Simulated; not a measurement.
# Single-point calculation of SnSe2 (part 2 of 2)

The same run, continued: SnSe2 (P-3m1, 3 atoms in the cell); Hartree-Fock, plane waves, PAW, no spin polarisation; cutoff 420 eV, 6×6×4 k-mesh, fixed occupations. The structure derives from an entry of the Crystallography Open Database. The geometry comes from this level: r2scan-rvv10.

Geometry of the input (Å; fractional positions):
```
3.8252  0.0000  0.0000
-1.9126  3.3127  0.0000
0.0000  0.0000  6.2271
Sn 0.0000  0.0000  0.0000
Se 0.3333  0.6667  0.2531
Se 0.6667  0.3333  0.7469
```

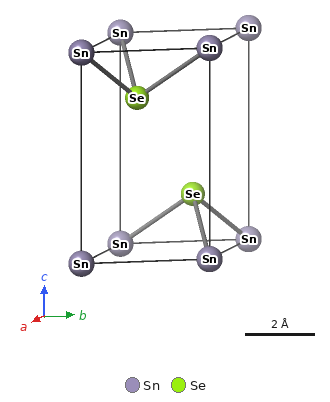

**Figure 1.** The structure (ball-and-stick view of the cell of the calculation, seen slightly off an axis).

What the program printed, continued
```
SCF iter   1: F=—  HF=-16824.889032 eV  |F-HF|=—  |Δ(HF+E_count)|=         —  Δρ=5.07e-4  dr2=2.43e-4  ethr=4.18e-4  ⟨swp⟩=2.7  Hψ=1460  notcnv=0
preconditioner: auto → none  [insulator: Δε(μ)=6.654 eV  Ē_g=14.766 eV  n_scr=22 (ndim 8)  ℏωp=14.5 eV  f_vac=0.089]
SCF iter   2: F=—  HF=-16824.890277 eV  |F-HF|=—  |Δ(HF+E_count)|=   1.24e-3  Δρ=4.77e-4  dr2=1.50e-4  ethr=2.40e-7  ⟨swp⟩=5.1  Hψ=2837  notcnv=0
SCF iter   3: F=—  HF=-16824.890402 eV  |F-HF|=—  |Δ(HF+E_count)|=   1.25e-4  Δρ=2.04e-4  dr2=2.84e-5  ethr=2.17e-7  ⟨swp⟩=4.3  Hψ=2121  notcnv=0
SCF iter   4: F=-16824.890389 eV  HF=-16824.890390 eV  |F-HF|=1.12e-6  |Δ(HF+E_count)|=   1.16e-5  Δρ=3.47e-5  dr2=1.61e-6  ethr=5.02e-8  ⟨swp⟩=4.6  Hψ=1815  notcnv=0  defer=1
SCF 3 stopped early in 4 iterations: F = -16824.890389 eV  dr2 = 1.61e-6
  Residual-converged pass: ⟨swp⟩=4.0  Hψ=2141  notcnv=0  max |occ|·‖R‖ = 6.1e-6 eV (tolerance 6.7e-6 eV)  dr2=1.64e-6  dr2_onsite=2.48e-7  max |Δocc| = 0.0e0
hybrid outer 2: dexx = +1.097e-3 eV, tail = 1.92e-4 eV, Δε = 2.75e-2 eV (about 4.66e-3 eV left of the loop's levels), ΔF = 2.68e-1 eV/Å (tail 1.79e-1)
Frozen-core exchange: fock
SCF iter   1: F=—  HF=-16824.890401 eV  |F-HF|=—  |Δ(HF+E_count)|=         —  Δρ=5.52e-5  dr2=3.26e-6  ethr=2.08e-6  ⟨swp⟩=4.2  Hψ=1569  notcnv=0
preconditioner: auto → none  [insulator: Δε(μ)=6.667 eV  Ē_g=14.766 eV  n_scr=22 (ndim 8)  ℏωp=14.5 eV  f_vac=0.089]
SCF iter   2: F=—  HF=-16824.890412 eV  |F-HF|=—  |Δ(HF+E_count)|=   1.09e-5  Δρ=5.13e-5  dr2=1.70e-6  ethr=2.91e-9  ⟨swp⟩=5.3  Hψ=2683  notcnv=0  defer=7
SCF iter   3: F=-16824.890413 eV  HF=-16824.890414 eV  |F-HF|=1.05e-7  |Δ(HF+E_count)|=   1.85e-6  Δρ=1.46e-5  dr2=1.40e-7  ethr=2.20e-9  ⟨swp⟩=4.8  Hψ=2199  notcnv=0  defer=3
SCF 4 stopped early in 3 iterations: F = -16824.890413 eV  dr2 = 1.40e-7
  Residual-converged pass: ⟨swp⟩=3.3  Hψ=1524  notcnv=0  max |occ|·‖R‖ = 6.5e-6 eV (tolerance 6.7e-6 eV)  dr2=1.42e-7  dr2_onsite=2.37e-8  max |Δocc| = 0.0e0
hybrid outer 3: dexx = +1.626e-5 eV, tail = 1.83e-6 eV, Δε = 4.56e-3 eV (about 9.07e-4 eV left of the loop's levels), ΔF = 9.80e-3 eV/Å (tail 1.68e-2)
Frozen-core exchange: fock
SCF iter   1: F=—  HF=-16824.890413 eV  |F-HF|=—  |Δ(HF+E_count)|=         —  Δρ=7.18e-6  dr2=1.21e-7  ethr=1.99e-8  ⟨swp⟩=4.8  Hψ=1600  notcnv=0
preconditioner: auto → none  [insulator: Δε(μ)=6.669 eV  Ē_g=14.765 eV  n_scr=22 (ndim 8)  ℏωp=14.5 eV  f_vac=0.089]
SCF iter   2: F=—  HF=-16824.890413 eV  |F-HF|=—  |Δ(HF+E_count)|=   1.72e-7  Δρ=6.87e-6  dr2=5.37e-8  ethr=1.18e-10  ⟨swp⟩=5.3  Hψ=2596  notcnv=0  defer=8
SCF iter   3: F=—  HF=-16824.890413 eV  |F-HF|=—  |Δ(HF+E_count)|=   1.11e-8  Δρ=2.17e-6  dr2=2.65e-8  ethr=8.28e-11  ⟨swp⟩=5.1  Hψ=2109  notcnv=0  defer=7
SCF iter   4: F=—  HF=-16824.890413 eV  |F-HF|=—  |Δ(HF+E_count)|=  2.33e-10  Δρ=6.38e-7  dr2=9.27e-10  ethr=3.44e-11  ⟨swp⟩=5.4  Hψ=1780  notcnv=0  defer=14
SCF iter   5: F=-16824.890413 eV  HF=-16824.890413 eV  |F-HF|=8.00e-11  |Δ(HF+E_count)|=  2.76e-10  Δρ=2.23e-7  dr2=9.06e-11  ethr=1.30e-12 (applied; sched 1.11e-12)  ⟨swp⟩=5.8  Hψ=2392  notcnv=0  defer=11
SCF 5 converged in 5 iterations: F = -16824.890413 eV  dr2 = 9.06e-11
  Residual-converged pass: ⟨swp⟩=2.5  Hψ=1391  notcnv=0  max |occ|·‖R‖ = 2.7e-7 eV (tolerance 2.7e-7 eV)  dr2=9.06e-11  dr2_onsite=3.71e-11  max |Δocc| = 0.0e0
hybrid outer 4: dexx = +2.991e-7 eV, tail = 4.34e-8 eV, Δε = 4.85e-4 eV (about 1.18e-4 eV left of the loop's levels), ΔF = 8.93e-4 eV/Å (tail 2.70e-3)
Frozen-core exchange: fock
SCF iter   1: F=—  HF=-16824.890413 eV  |F-HF|=—  |Δ(HF+E_count)|=         —  Δρ=7.23e-7  dr2=7.89e-10  ethr=4.72e-10  ⟨swp⟩=6.6  Hψ=1643  notcnv=0
preconditioner: auto → none  [insulator: Δε(μ)=6.669 eV  Ē_g=14.762 eV  n_scr=22 (ndim 8)  ℏωp=14.5 eV  f_vac=0.089]
SCF iter   2: F=—  HF=-16824.890413 eV  |F-HF|=—  |Δ(HF+E_count)|=   2.55e-9  Δρ=6.65e-7  dr2=3.65e-10  ethr=1.34e-12 (applied; sched 1.00e-12)  ⟨swp⟩=6.2  Hψ=2565  notcnv=0
SCF iter   3: F=-16824.890413 eV  HF=-16824.890413 eV  |F-HF|=7.28e-12  |Δ(HF+E_count)|=  3.75e-10  Δρ=1.16e-7  dr2=1.31e-11  ethr=1.17e-12 (applied; sched 1.00e-12)  ⟨swp⟩=6.6  Hψ=2089  notcnv=0
SCF 6 converged in 3 iterations: F = -16824.890413 eV  dr2 = 1.31e-11
  Residual-converged pass: ⟨swp⟩=2.8  Hψ=1741  notcnv=0  max |occ|·‖R‖ = 2.5e-7 eV (tolerance 2.7e-7 eV)  dr2=1.31e-11  dr2_onsite=7.63e-13  max |Δocc| = 0.0e0
hybrid outer 5: dexx = +4.064e-9 eV, tail = 4.69e-10 eV, Δε = 3.45e-5 eV (about 7.00e-6 eV left of the loop's levels), ΔF = 5.33e-6 eV/Å (tail 9.97e-5)
the search or the solves at the SCF's close seem to have found levels that the self-consistency loop had missed (the run counts 3). By its estimate they hold under 1e-12 electrons; where the run keeps them, the occupations were computed again with them
NSCF: frozen V_eff on 8 k-points
hybrid SCF converged: 5 outer / 22 inner (+5 warm-up), last move |dexx| = 4.06e-9 eV, tail = 4.69e-10 eV
Stability not checked: this state was not tested for a lower state beside it, because the functional holds exact exchange (a hybrid, or Hartree-Fock), whose exchange loop this test does not read (fock_operator; see scf.lower_state_search)
Free energy (F): -16824.890413 eV
Frozen-core exchange: fock
Harris-Foulkes:  -16824.890413 eV  (|F-HF|=7.28e-12)
Internal energy: -16824.890413 eV  (E = F + TS)
E sigma→0 (E₀):  -16824.890413 eV
Fermi energy:    5.523927 eV
--- Per-component energies (eV) ---
  E_band       = -1381.156770
  E_kinetic    = 417.556579
  E_local      = -6079.297447  (includes V_loc(G=0)·N_el)
  E_nonlocal   = -1241.047400
  E_hartree    = 3124.149515
  E_xc         = 0.000000
  E_vxc        = 0.000000  (∫ρ·V_xc dr)
  E_exx        = -772.040324  (= α·E_x^exact, valence–valence)
  E_paw        = -7637.337657  (= ΣΔE_a)
  E_vpaw       = 817.414294  (= ΣTr[D̂ρ^β])
  E_aug_tail   = -0.001273  (compensation charges beyond the density's cutoff)
  E_ewald      = -4630.407201
  E_core_change = -6.465205  (= ΣΔE_core)
  E_smearing   = -0.000000  (= −TS)
  E_closure    = 0.000000  (closes the sum)
  Σ components = -16824.890413   (vs F -16824.890413, Δ=3.64e-12)
--- Forces (eV/Å), atoms counted from 1 ---
  atom   1  Sn     0.00000000    -0.00000000     0.00000000
  atom   2  Se    -0.00000000    -0.00000000    -0.87516499
  atom   3  Se     0.00000000     0.00000000     0.87516499
  max |Σ_I F_I| component: 1.58e-30 eV/Å
--- Stress (GPa, compression-positive) ---
        2.221494       0.000000       0.000000
        0.000000       2.221494      -0.000000
        0.000000      -0.000000      -0.410246
  P = ⅓ Tr σ = 1.3442 GPa (13.442 kbar)
--- Band table (eV; the first three rows and the last of 24) ---
  k-point 0: bands = ["-55.9554", "-55.9554", "-55.9553", "-55.9553", "-55.9234", "-55.9234", "-55.9233", "-55.9233", "-55.9047", "-55.9042", "-24.0672", "-24.0672", "-23.9069", "-23.9067", "-23.9067", "-13.5106", "-11.1846", "-2.5239", "4.6909", "4.6909", "5.1840", "5.2071", "5.2071", "12.9141", "15.1776", "17.1510", "17.1510"]
  k-point 1: bands = ["-55.9554", "-55.9554", "-55.9553", "-55.9553", "-55.9235", "-55.9235", "-55.9232", "-55.9232", "-55.9047", "-55.9043", "-24.0673", "-24.0673", "-23.9069", "-23.9067", "-23.9067", "-13.3923", "-11.4292", "-1.8441", "3.8575", "4.6083", "4.6083", "5.3177", "5.3177", "13.8010", "15.1951", "16.9410", "16.9410"]
  k-point 2: bands = ["-55.9554", "-55.9554", "-55.9553", "-55.9553", "-55.9236", "-55.9236", "-55.9231", "-55.9231", "-55.9046", "-55.9043", "-24.0674", "-24.0674", "-23.9068", "-23.9067", "-23.9067", "-13.2445", "-11.6950", "-0.8754", "2.4105", "4.5460", "4.5460", "5.4090", "5.4090", "14.5648", "15.1468", "16.7481", "16.7481"]
  k-point 23: bands = ["-55.9552", "-55.9551", "-55.9551", "-55.9549", "-55.9235", "-55.9233", "-55.9233", "-55.9227", "-55.9047", "-55.9047", "-24.0983", "-24.0983", "-23.9014", "-23.9014", "-23.8754", "-10.6257", "-10.6257", "-3.8145", "-0.0728", "-0.0728", "0.5603", "4.8904", "4.8904", "14.4854", "16.8216", "16.8216", "18.7062"]
```

File v_z.tsv
```
# z_ang	v_es[eV]	v_tot[eV]
# format = dft-planar-average/11
# xc	hf
# density_cutoff_ev	1680
# datasets	Sn=:simpson_from_first_knot:soft:fock:shift=-1173	Se=:simpson_from_first_knot:soft:fock:shift=286195
# lattice	3.825163841	0.000000000	0.000000000
# lattice	-1.912581920	3.312689060	0.000000000
# lattice	0.000000000	0.000000000	6.227056122
# sites	3
# site	50	0.000000000	0.000000000	0.000000000
# site	34	0.000000000	2.208459373	1.575918728
# site	34	1.912581920	1.104229687	4.651137394
0.000000	6.438061e0	6.438061e0
0.138379	6.125922e0	6.125922e0
0.276758	5.337826e0	5.337826e0
0.415137	4.427178e0	4.427178e0
0.553516	3.736338e0	3.736338e0
0.691895	3.330709e0	3.330709e0
0.830274	3.295287e0	3.295287e0
0.968653	3.710465e0	3.710465e0
1.107032	4.301833e0	4.301833e0
1.245411	4.813800e0	4.813800e0
1.383790	5.250880e0	5.250880e0
1.522169	5.626207e0	5.626207e0
1.660548	5.958753e0	5.958753e0
1.798927	6.298556e0	6.298556e0
1.937306	6.726839e0	6.726839e0
2.075685	7.348256e0	7.348256e0
2.214064	8.315812e0	8.315812e0
2.352443	9.676017e0	9.676017e0
2.490822	1.111788e1	1.111788e1
2.629201	1.216044e1	1.216044e1
2.767580	1.275867e1	1.275867e1
2.905960	1.310206e1	1.310206e1
3.044339	1.325952e1	1.325952e1
3.182718	1.325952e1	1.325952e1
3.321097	1.310206e1	1.310206e1
3.459476	1.275867e1	1.275867e1
3.597855	1.216044e1	1.216044e1
3.736234	1.111788e1	1.111788e1
3.874613	9.676017e0	9.676017e0
4.012992	8.315812e0	8.315812e0
4.151371	7.348256e0	7.348256e0
4.289750	6.726839e0	6.726839e0
4.428129	6.298556e0	6.298556e0
4.566508	5.958753e0	5.958753e0
4.704887	5.626207e0	5.626207e0
4.843266	5.250880e0	5.250880e0
4.981645	4.813800e0	4.813800e0
5.120024	4.301833e0	4.301833e0
5.258403	3.710465e0	3.710465e0
5.396782	3.295287e0	3.295287e0
5.535161	3.330709e0	3.330709e0
5.673540	3.736338e0	3.736338e0
5.811919	4.427178e0	4.427178e0
5.950298	5.337826e0	5.337826e0
6.088677	6.125922e0	6.125922e0
```

Summary

| quantity | value |
| --- | --- |
| outcome | converged |
| space group (tolerance 0.01 Å) | P-3m1 (164) |
| electrons treated | 46 |
| free energy | −16824.8904 eV |
| Fermi energy | 5.524 eV |
| gap on the k-point mesh | 6.67 eV |
| pressure | 1.34 GPa |
| largest force (length of the vector) | 0.875 eV/Å |
| hardware | 2 threads of Arm Neoverse V1, 24 GiB of memory available, shared host |
| wall time | 2.8 min (CPU time 5.5 min) |
| peak memory | 2.2 GiB |

Warnings of the run: the exchange loop's threshold is looser than advised for the stress; the SCF threshold is looser than advised for the printed stress.
